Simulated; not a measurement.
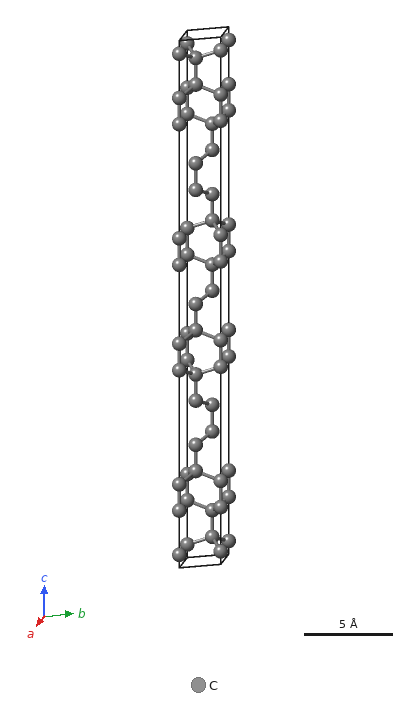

Figure 1. The structure as given in the input (ball-and-stick view of the cell 3 times as large as that of the calculation, set on its symmetry axes, seen slightly off an axis). Near neighbours in the crystal (not all of them lie inside the picture): C has 4 C at 1.54 to 1.57 Å.

# Geometry relaxation, with input and output: C (part 1 of 2)

- system: C (R-3m, 10 atoms in the cell)
- method: DFT, PBE, dispersion d3bj, plane waves, PAW, Ueff = 20 eV on C p, no spin polarisation

The structure derives from an entry of the Crystallography Open Database. Some settings of this run were made unusual or wrong on purpose.

### Input file
```yaml
crystal:
  lattice:
    - [1.2597462304, 0.7273148252, 10.3668212012]
    - [-1.2597462304, 0.7273148252, 10.3668212012]
    - [0.0, -1.4546296504, 10.3668212012]
  atoms:
    - { symbol: C, position: [0.0248251803, 0.0248251803, 0.0248251803] }
    - { symbol: C, position: [0.9751748197, 0.9751748197, 0.9751748197] }
    - { symbol: C, position: [0.1086818836, 0.1086818836, 0.1086818836] }
    - { symbol: C, position: [0.8913181164, 0.8913181164, 0.8913181164] }
    - { symbol: C, position: [0.1583664656, 0.1583664656, 0.1583664656] }
    - { symbol: C, position: [0.8416335344, 0.8416335344, 0.8416335344] }
    - { symbol: C, position: [0.3748589408, 0.3748589408, 0.3748589408] }
    - { symbol: C, position: [0.6251410592, 0.6251410592, 0.6251410592] }
    - { symbol: C, position: [0.4253197623, 0.4253197623, 0.4253197623] }
    - { symbol: C, position: [0.5746802377, 0.5746802377, 0.5746802377] }
basis:
  ecutwfc: 420
kpoints:
  mp_grid: { grid: [12, 12, 12] }
hamiltonian:
  xc: pbe
  dispersion: d3bj
  hubbard: { sites: [{ species: C, l: p, u_eff: 20.0 }] }
scf:
  occupations: { method: gaussian, width: 0.02 }
  max_iter: 60
output:
  forces: true
  eigenvalues: true
  stress: true
relax:
  adjacent_minimum: "off"
  f_tol: 0.005
  max_steps: 50
  cell: { stress_tol: 0.05 }
```

Launched with:
```bash
dft run input.yaml --threads 2 --pin off --max-ram 5120MiB --backend cpu --events-out ev --progress --plain --runs-dir out
```

### Log
```
The last accepted step is kept in [file] (removed where the run ends without a failure and the disk answers)
basis.fft_grid_basis auto: the FFT boxes are laid along the combinations [[1, 0, -1], [0, 1, -1], [0, 0, 1]] of the cell's own vectors, 2.519, 2.519 and 10.468 Å long. The dense box has 18×18×72 points. Along the cell's own vectors, as sized, it would have 72×72×72, 16.00 times as many. Of the 12 symmetry operations that the crystal satisfies within crystal.symmetry.tolerance (time reversal apart; of a slab, those that keep its plane) the dense box along the cell's own vectors carries 12, and the one as laid loses 8 of those. basis.fft_grid_basis: typed keeps the cell's own vectors: state it where this run's energies or levels are differenced outside the engine with another run's, or held beside a run that keeps those vectors.
C: projections on atomic orbitals take those of the free atom [He] 2s2 2p2, of charge +0.00 (hamiltonian.pseudopotentials.projection_atoms); the dataset's partial waves leave at most 3.7e-9 of an orbital's norm unspanned inside its sphere
Engine: dft, x86_64-unknown-linux-gnu
Pseudopotentials: kind: paw
Pseudopotential: C, paw, valence charge 4, recommended cutoff 420 eV (normal), C.paw
Functional definition: PBE
  parameter kappa = 0.804
  parameter beta = 0.06672455060314922
  exchange = pbe_x(kappa = kappa, mu = beta*pi^2/3)
  correlation = pbe_c(beta = beta)
Crystal: 10 atoms, lattice volume = 56.990 Å³
Basis set: ecut = 420 eV, 1121 PW (Γ), FFT grids on a1−a3, a2−a3, a3, exchange–correlation on 36×36×144 points (8 copies of the dense FFT grid, shifted against one another)
Bands: 30, of which v1, the nominal top of the filled ones, is band 20 counted from 1 (19 counted from 0)
Symmetry: 12 space group operations
Space group: R-3m (ITA 166), of the structure as read, at distance tolerance 3.8e-5 Å
k-points: 189 of 1728
Non-local potential: C, projectors of the file, l = 0: 2, l = 1: 2, l = 2: 1
PAW form: soft (Blöchl's): semilocal exchange-correlation on the pseudo side does not see the compensation charge
PAW one-centre angular grid: C, 110 points (default); XC on 64 Gauss nodes
Initial density: superposition of atomic densities (chi_scale 0.1, normalization cell)
Initial wavefunctions: pseudopotential atomic-orbital guess
Functional: x = pbe(κ = 0.804, μ = 0.2195149727645171), c = pbe(β = 0.06672455060314922)
SCF iter   1: F=—  HF=-2347.128651 eV  |F-HF|=—  |Δ(HF+E_count)|=         —  Δρ=1.46e-1  dr2=9.00e0  ethr=3.10e-3  ⟨swp⟩=6.5  Hψ=27526  notcnv=0  defer=6
preconditioner: auto → none  [insulator: Δε(μ)=3.440 eV  Ē_g=16.825 eV  σ=0.020 eV  W_gap=1.00  n_scr=8 (ndim 8)  ℏωp=31.1 eV  f_vac=0.000  D(μ)=0.00/eV (n_scr^D=0)  ε∞_Penn≈4.4]
SCF iter   2: F=—  HF=-2354.958294 eV  |F-HF|=—  |Δ(HF+E_count)|=    7.83e0  Δρ=5.39e-2  dr2=1.03e0  ethr=3.10e-3  ⟨swp⟩=2.7  Hψ=12598  notcnv=0  defer=728
SCF iter   3: F=—  HF=-2359.867102 eV  |F-HF|=—  |Δ(HF+E_count)|=    4.91e0  Δρ=4.42e-3  dr2=2.53e-2  ethr=2.58e-3  ⟨swp⟩=3.4  Hψ=11177  notcnv=0  defer=729
SCF iter   4: F=—  HF=-2359.964657 eV  |F-HF|=—  |Δ(HF+E_count)|=   9.76e-2  Δρ=6.87e-3  dr2=1.23e-1  ethr=6.32e-5  ⟨swp⟩=3.8  Hψ=13452  notcnv=0  defer=661
SCF iter   5: F=—  HF=-2359.938793 eV  |F-HF|=—  |Δ(HF+E_count)|=   2.59e-2  Δρ=1.69e-3  dr2=7.86e-3  ethr=6.32e-5  ⟨swp⟩=4.1  Hψ=11687  notcnv=0  defer=661
SCF iter   6: F=—  HF=-2359.937176 eV  |F-HF|=—  |Δ(HF+E_count)|=   1.62e-3  Δρ=6.97e-4  dr2=1.56e-4  ethr=1.96e-5  ⟨swp⟩=2.8  Hψ=9119  notcnv=0  defer=650
SCF iter   7: F=—  HF=-2359.937157 eV  |F-HF|=—  |Δ(HF+E_count)|=   1.88e-5  Δρ=1.10e-4  dr2=4.26e-6  ethr=3.89e-7  ⟨swp⟩=2.2  Hψ=7198  notcnv=0  defer=650
SCF iter   8: F=—  HF=-2359.937159 eV  |F-HF|=—  |Δ(HF+E_count)|=   1.87e-6  Δρ=5.12e-5  dr2=1.48e-6  ethr=1.07e-8  ⟨swp⟩=2.0  Hψ=8109  notcnv=0  defer=650
SCF iter   9: F=—  HF=-2359.937160 eV  |F-HF|=—  |Δ(HF+E_count)|=   8.96e-7  Δρ=2.21e-5  dr2=3.79e-7  ethr=3.69e-9  ⟨swp⟩=2.1  Hψ=8257  notcnv=0  defer=650
SCF iter  10: F=-2359.937160 eV  HF=-2359.937160 eV  |F-HF|=1.01e-8  |Δ(HF+E_count)|=   1.36e-7  Δρ=6.97e-6  dr2=3.53e-8  ethr=2.50e-10  ⟨swp⟩=12.3  Hψ=28616  notcnv=0
SCF 1 converged in 10 iterations: F = -2359.937160 eV  dr2 = 3.53e-8
  greatest PAW one-centre occupation: 0.642 electrons in one spin orbital (limit 2), on the C atom at site 1 (counted from 0), in its partial waves of l = 0
relax step   1: F+E_penalty+E_count = -2359.93715987 eV  Δ(F+E_penalty+E_count) = +0.000e0 eV  max|allowed force component| = 1.159e-2 eV/Å  Δτ_max = 0.0000 Å  P = -6.946 GPa  Ω = 56.990 Å³  (10 SCF iters, dr2 threshold 1.00e-7 eV, accepted)
Crystal: 10 atoms, lattice volume = 56.436 Å³
Basis set: ecut = 420 eV, 1109 PW (Γ), FFT grids on a1−a3, a2−a3, a3, exchange–correlation on 36×36×144 points (8 copies of the dense FFT grid, shifted against one another)
Initial density: handed on by an earlier stage of this run
Initial wavefunctions: those handed on with the density
iter 1 solved again at ethr=7.97e-6 eV; its pass at ethr=3.10e-3 eV (dr2=3.19e-3 eV) is discarded
SCF iter   1: F=—  HF=-2359.958423 eV  |F-HF|=—  |Δ(HF+E_count)|=         —  Δρ=2.49e-3  dr2=3.00e-3  ethr=7.97e-6  ⟨swp⟩=2.1  Hψ=24294  notcnv=0
preconditioner: auto → none  [insulator: Δε(μ)=4.621 eV  Ē_g=17.110 eV  σ=0.020 eV  W_gap=1.00  n_scr=8 (ndim 8)  ℏωp=31.3 eV  f_vac=0.000  D(μ)=0.00/eV (n_scr^D=0)  ε∞_Penn≈4.3]
SCF iter   2: F=—  HF=-2359.957731 eV  |F-HF|=—  |Δ(HF+E_count)|=   6.92e-4  Δρ=8.90e-4  dr2=3.97e-4  ethr=7.49e-6  ⟨swp⟩=2.0  Hψ=9338  notcnv=0
SCF iter   3: F=—  HF=-2359.957746 eV  |F-HF|=—  |Δ(HF+E_count)|=   1.47e-5  Δρ=9.09e-5  dr2=1.25e-5  ethr=9.93e-7  ⟨swp⟩=2.2  Hψ=9284  notcnv=0
SCF iter   4: F=—  HF=-2359.957760 eV  |F-HF|=—  |Δ(HF+E_count)|=   1.35e-5  Δρ=1.06e-4  dr2=4.38e-5  ethr=2.50e-9  ⟨swp⟩=10.6  Hψ=35096  notcnv=0
SCF iter   5: F=—  HF=-2359.957752 eV  |F-HF|=—  |Δ(HF+E_count)|=   7.65e-6  Δρ=2.58e-5  dr2=1.16e-6  ethr=3.12e-8  ⟨swp⟩=2.2  Hψ=8282  notcnv=0
SCF iter   6: F=-2359.957752 eV  HF=-2359.957752 eV  |F-HF|=3.67e-9  |Δ(HF+E_count)|=   2.50e-7  Δρ=6.04e-6  dr2=6.75e-9  ethr=2.50e-9  ⟨swp⟩=6.5  Hψ=22935  notcnv=0
SCF 2 converged in 6 iterations: F = -2359.957752 eV  dr2 = 6.75e-9
  greatest PAW one-centre occupation: 0.643 electrons in one spin orbital (limit 2), on the C atom at site 1 (counted from 0), in its partial waves of l = 0
relax step   2: F+E_penalty+E_count = -2359.95775178 eV  Δ(F+E_penalty+E_count) = -2.059e-2 eV  max|allowed force component| = 1.236e-2 eV/Å  Δτ_max = 0.0003 Å  P = -2.829 GPa  Ω = 56.436 Å³  energy of the carried Pulay correction = +3.624e-3 eV  (6 SCF iters, dr2 threshold 1.00e-6 eV, accepted)
Crystal: 10 atoms, lattice volume = 56.061 Å³
iter 1 solved again at ethr=3.78e-6 eV; its pass at ethr=3.10e-3 eV (dr2=1.51e-3 eV) is discarded
SCF iter   1: F=—  HF=-2359.963786 eV  |F-HF|=—  |Δ(HF+E_count)|=         —  Δρ=1.73e-3  dr2=1.42e-3  ethr=3.78e-6  ⟨swp⟩=2.4  Hψ=22506  notcnv=0
preconditioner: auto → none  [insulator: Δε(μ)=4.644 eV  Ē_g=17.188 eV  σ=0.020 eV  W_gap=1.00  n_scr=8 (ndim 8)  ℏωp=31.4 eV  f_vac=0.000  D(μ)=0.00/eV (n_scr^D=0)  ε∞_Penn≈4.3]
SCF iter   2: F=—  HF=-2359.963457 eV  |F-HF|=—  |Δ(HF+E_count)|=   3.29e-4  Δρ=6.16e-4  dr2=1.89e-4  ethr=3.55e-6  ⟨swp⟩=2.1  Hψ=9369  notcnv=0
SCF iter   3: F=—  HF=-2359.963464 eV  |F-HF|=—  |Δ(HF+E_count)|=   6.99e-6  Δρ=6.13e-5  dr2=5.09e-6  ethr=4.71e-7  ⟨swp⟩=2.3  Hψ=9509  notcnv=0
SCF iter   4: F=—  HF=-2359.963470 eV  |F-HF|=—  |Δ(HF+E_count)|=   5.91e-6  Δρ=7.00e-5  dr2=1.78e-5  ethr=2.50e-9  ⟨swp⟩=9.8  Hψ=34042  notcnv=0
SCF iter   5: F=-2359.963466 eV  HF=-2359.963467 eV  |F-HF|=6.50e-7  |Δ(HF+E_count)|=   3.02e-6  Δρ=2.04e-5  dr2=8.22e-7  ethr=2.50e-9  ⟨swp⟩=5.1  Hψ=27557  notcnv=0
SCF 3 converged in 5 iterations: F = -2359.963466 eV  dr2 = 8.22e-7
  greatest PAW one-centre occupation: 0.644 electrons in one spin orbital (limit 2), on the C atom at site 1 (counted from 0), in its partial waves of l = 0
relax step   3: F+E_penalty+E_count = -2359.96346597 eV  Δ(F+E_penalty+E_count) = -5.714e-3 eV  max|allowed force component| = 5.847e-3 eV/Å  Δτ_max = 0.0002 Å  P = +0.074 GPa  Ω = 56.061 Å³  energy of the carried Pulay correction = +6.100e-3 eV  (5 SCF iters, dr2 threshold 1.00e-6 eV, accepted)
Crystal: 10 atoms, lattice volume = 56.069 Å³
iter 1 solved again at ethr=6.62e-9 eV; its pass at ethr=3.10e-3 eV (dr2=2.65e-6 eV) is discarded
SCF iter   1: F=—  HF=-2359.963422 eV  |F-HF|=—  |Δ(HF+E_count)|=         —  Δρ=9.21e-5  dr2=2.80e-6  ethr=6.62e-9  ⟨swp⟩=2.6  Hψ=24924  notcnv=0
preconditioner: auto → none  [insulator: Δε(μ)=4.643 eV  Ē_g=17.186 eV  σ=0.020 eV  W_gap=1.00  n_scr=8 (ndim 8)  ℏωp=31.4 eV  f_vac=0.000  D(μ)=0.00/eV (n_scr^D=0)  ε∞_Penn≈4.3]
SCF iter   2: F=—  HF=-2359.963422 eV  |F-HF|=—  |Δ(HF+E_count)|=   1.24e-7  Δρ=4.37e-5  dr2=9.50e-7  ethr=6.62e-9  ⟨swp⟩=2.4  Hψ=8503  notcnv=0
SCF iter   3: F=—  HF=-2359.963422 eV  |F-HF|=—  |Δ(HF+E_count)|=   1.77e-7  Δρ=2.59e-5  dr2=8.93e-7  ethr=2.38e-9  ⟨swp⟩=2.3  Hψ=8514  notcnv=0
SCF iter   4: F=-2359.963422 eV  HF=-2359.963422 eV  |F-HF|=1.93e-9  |Δ(HF+E_count)|=   7.79e-8  Δρ=8.84e-6  dr2=3.68e-8  ethr=5.55e-10  ⟨swp⟩=5.4  Hψ=25357  notcnv=0
SCF 4 converged in 4 iterations: F = -2359.963422 eV  dr2 = 3.68e-8
relax step   4: F+E_penalty+E_count = -2359.96342207 eV  Δ(F+E_penalty+E_count) = +4.389e-5 eV  max|allowed force component| = 5.561e-3 eV/Å  Δτ_max = 0.0002 Å  P = +0.008 GPa  Ω = 56.069 Å³  energy of the carried Pulay correction = +6.046e-3 eV  (4 SCF iters, dr2 threshold 2.22e-7 eV, accepted)
Crystal: 10 atoms, lattice volume = 56.070 Å³
iter 1 solved again at ethr=3.86e-10 eV; its pass at ethr=3.10e-3 eV (dr2=1.54e-7 eV) is discarded
SCF iter   1: F=—  HF=-2359.963420 eV  |F-HF|=—  |Δ(HF+E_count)|=         —  Δρ=2.53e-5  dr2=1.69e-7  ethr=3.86e-10  ⟨swp⟩=3.1  Hψ=25065  notcnv=0
SCF iter   2: F=-2359.963420 eV  HF=-2359.963420 eV  |F-HF|=2.06e-9  |Δ(HF+E_count)|=   2.37e-8  Δρ=1.15e-5  dr2=2.96e-8  ethr=9.99e-11  ⟨swp⟩=4.3  Hψ=24442  notcnv=0
SCF 5 converged in 2 iterations: F = -2359.963420 eV  dr2 = 2.96e-8
relax step   5: F+E_penalty+E_count = -2359.96342006 eV  Δ(F+E_penalty+E_count) = +2.018e-6 eV  max|allowed force component| = 3.172e-4 eV/Å  Δτ_max = 0.0001 Å  P = +0.000 GPa  Ω = 56.070 Å³  energy of the carried Pulay correction = +6.039e-3 eV  (2 SCF iters, dr2 threshold 4.00e-8 eV, accepted)
Initial wavefunctions: pseudopotential atomic-orbital guess (no wavefunctions were taken with the density)
iter 1 solved again at ethr=1.10e-8 eV; its pass at ethr=3.10e-3 eV (dr2=4.39e-6 eV) is discarded
SCF iter   1: F=—  HF=-2359.957708 eV  |F-HF|=—  |Δ(HF+E_count)|=         —  Δρ=1.43e-4  dr2=1.66e-6  ethr=1.10e-8  ⟨swp⟩=3.6  Hψ=43942  notcnv=0
preconditioner: auto → none  [insulator: Δε(μ)=4.642 eV  Ē_g=17.186 eV  σ=0.020 eV  W_gap=1.00  n_scr=8 (ndim 8)  ℏωp=31.4 eV  f_vac=0.000  D(μ)=0.00/eV (n_scr^D=0)  ε∞_Penn≈4.3]
SCF iter   2: F=—  HF=-2359.957709 eV  |F-HF|=—  |Δ(HF+E_count)|=   1.63e-6  Δρ=7.12e-5  dr2=3.72e-7  ethr=4.15e-9  ⟨swp⟩=2.0  Hψ=9413  notcnv=0
SCF iter   3: F=—  HF=-2359.957710 eV  |F-HF|=—  |Δ(HF+E_count)|=   8.36e-7  Δρ=8.40e-6  dr2=1.70e-7  ethr=9.31e-10  ⟨swp⟩=2.0  Hψ=9422  notcnv=0
SCF iter   4: F=—  HF=-2359.957710 eV  |F-HF|=—  |Δ(HF+E_count)|=   2.98e-8  Δρ=4.46e-6  dr2=1.15e-8  ethr=4.24e-10  ⟨swp⟩=2.1  Hψ=6940  notcnv=0
SCF iter   5: F=—  HF=-2359.957710 eV  |F-HF|=—  |Δ(HF+E_count)|=   1.05e-9  Δρ=1.13e-6  dr2=7.22e-10  ethr=2.87e-11  ⟨swp⟩=2.1  Hψ=7548  notcnv=0
SCF iter   6: F=-2359.957710 eV  HF=-2359.957710 eV  |F-HF|=2.05e-11  |Δ(HF+E_count)|=  1.73e-11  Δρ=2.83e-7  dr2=1.86e-11  ethr=1.00e-12  ⟨swp⟩=3.0  Hψ=21189  notcnv=0
SCF 6 converged in 6 iterations: F = -2359.957710 eV  dr2 = 1.86e-11
relax step   6: F+E_penalty+E_count = -2359.95771021 eV  Δ(F+E_penalty+E_count) = +5.710e-3 eV  max|allowed force component| = 3.895e-4 eV/Å  Δτ_max = 0.0000 Å  P = -0.170 GPa  Ω = 56.070 Å³  stress off target by 1.83e-1 GPa  SCF on the basis re-selected at this cell (its energy is not comparable with the rows above)  (6 SCF iters)
basis re-selected at this cell: Δ(F+E_penalty+E_count) = +5.710e-3 eV, ΔP = -0.171 GPa vs the last step (what re-selecting the basis moved, of the pressure what is left beyond the Pulay correction that the steps carried, after the strain that the cell walked since its last selection, with what the two solves' SCF thresholds leave and, on support functions, any second-order correction that the steps lacked; it is no measure of the basis error at this ecutwfc). This SCF's stress stands 1.83e-1 GPa from its target on what of the cell is left free (relax.cell.stress_tol is 5.00e-2 GPa) and its largest allowed force component is 3.90e-4 eV/Å (relax.f_tol is 5.00e-3 eV/Å): not within both, so this SCF does not close the relaxation
Crystal: 10 atoms, lattice volume = 56.049 Å³
iter 1 solved again at ethr=1.27e-8 eV; its pass at ethr=3.10e-3 eV (dr2=5.10e-6 eV) is discarded
SCF iter   1: F=—  HF=-2359.957864 eV  |F-HF|=—  |Δ(HF+E_count)|=         —  Δρ=1.00e-4  dr2=4.79e-6  ethr=1.27e-8  ⟨swp⟩=1.9  Hψ=20386  notcnv=0
preconditioner: auto → none  [insulator: Δε(μ)=4.644 eV  Ē_g=17.190 eV  σ=0.020 eV  W_gap=1.00  n_scr=8 (ndim 8)  ℏωp=31.4 eV  f_vac=0.000  D(μ)=0.00/eV (n_scr^D=0)  ε∞_Penn≈4.3]
SCF iter   2: F=—  HF=-2359.957863 eV  |F-HF|=—  |Δ(HF+E_count)|=   1.11e-6  Δρ=3.59e-5  dr2=6.36e-7  ethr=1.20e-8  ⟨swp⟩=2.0  Hψ=9393  notcnv=0
SCF iter   3: F=-2359.957863 eV  HF=-2359.957863 eV  |F-HF|=5.78e-9  |Δ(HF+E_count)|=   1.42e-8  Δρ=3.41e-6  dr2=7.47e-9  ethr=2.10e-10  ⟨swp⟩=3.6  Hψ=22350  notcnv=0
SCF 7 converged in 3 iterations: F = -2359.957863 eV  dr2 = 7.47e-9
relax step   7: F+E_penalty+E_count = -2359.95786257 eV  Δ(F+E_penalty+E_count) = -1.524e-4 eV  max|allowed force component| = 2.341e-4 eV/Å  Δτ_max = 0.0000 Å  P = -0.002 GPa  Ω = 56.049 Å³  energy of the carried Pulay correction = +1.406e-4 eV  (3 SCF iters, dr2 threshold 8.40e-8 eV, accepted)
iter 1 solved again at ethr=4.88e-9 eV; its pass at ethr=3.10e-3 eV (dr2=1.95e-6 eV) is discarded
SCF iter   1: F=—  HF=-2359.957740 eV  |F-HF|=—  |Δ(HF+E_count)|=         —  Δρ=4.80e-6  dr2=8.77e-9  ethr=4.88e-9  ⟨swp⟩=4.0  Hψ=44583  notcnv=0
SCF iter   2: F=—  HF=-2359.957741 eV  |F-HF|=—  |Δ(HF+E_count)|=   2.64e-7  Δρ=2.40e-6  dr2=4.13e-9  ethr=2.19e-11  ⟨swp⟩=2.0  Hψ=9063  notcnv=0
SCF iter   3: F=—  HF=-2359.957741 eV  |F-HF|=—  |Δ(HF+E_count)|=   2.56e-9  Δρ=1.39e-6  dr2=3.37e-9  ethr=1.03e-11  ⟨swp⟩=2.1  Hψ=8325  notcnv=0
SCF iter   4: F=—  HF=-2359.957741 eV  |F-HF|=—  |Δ(HF+E_count)|=  6.60e-10  Δρ=4.31e-7  dr2=5.70e-10  ethr=8.43e-12  ⟨swp⟩=2.4  Hψ=8372  notcnv=0
SCF iter   5: F=-2359.957741 eV  HF=-2359.957741 eV  |F-HF|=1.82e-12  |Δ(HF+E_count)|=  5.14e-11  Δρ=1.74e-7  dr2=5.57e-12  ethr=1.00e-12  ⟨swp⟩=3.1  Hψ=19773  notcnv=0
SCF 8 converged in 5 iterations: F = -2359.957741 eV  dr2 = 5.57e-12
relax step   8: F+E_penalty+E_count = -2359.95774054 eV  Δ(F+E_penalty+E_count) = +1.220e-4 eV  max|allowed force component| = 1.773e-4 eV/Å  Δτ_max = 0.0000 Å  P = -0.004 GPa  Ω = 56.049 Å³  stress off target by 5.07e-3 GPa  SCF on the basis re-selected at this cell (its energy is not comparable with the rows above)  (5 SCF iters)
```

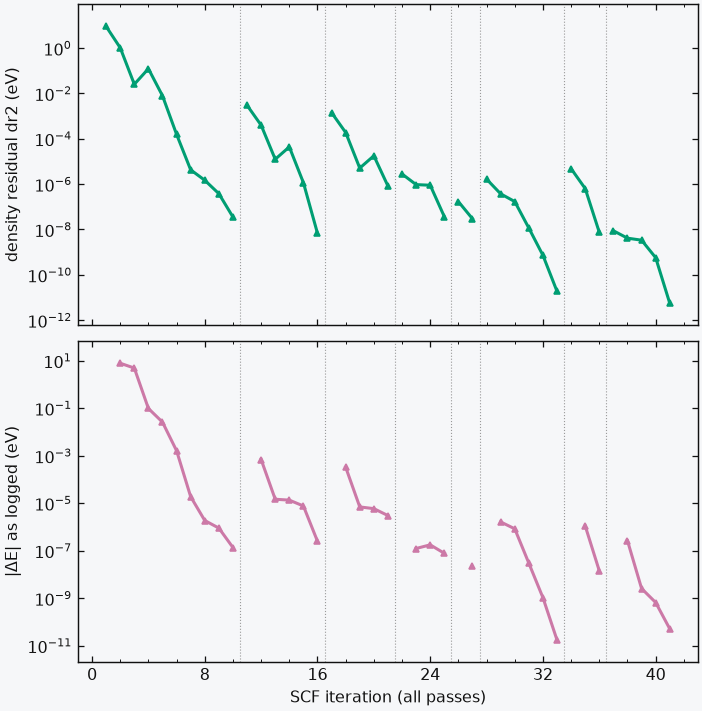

Figure 2. Convergence of the self-consistent field: density residual dr2 and size of the energy change against the SCF iteration. The dotted lines part the SCF passes of the relaxation: geometry steps, rejected trials and re-solves on a re-selected basis. The 8 passes take 2 to 10 iterations each, 41 in all.

Run time: the run behind this (10 atoms in its input) took 4.1 min of wall time on 2 threads of AMD EPYC 7R43 (Zen 3), with a peak memory of 0.81 GiB. The host was shared, so the time is rough. The program was a development build.
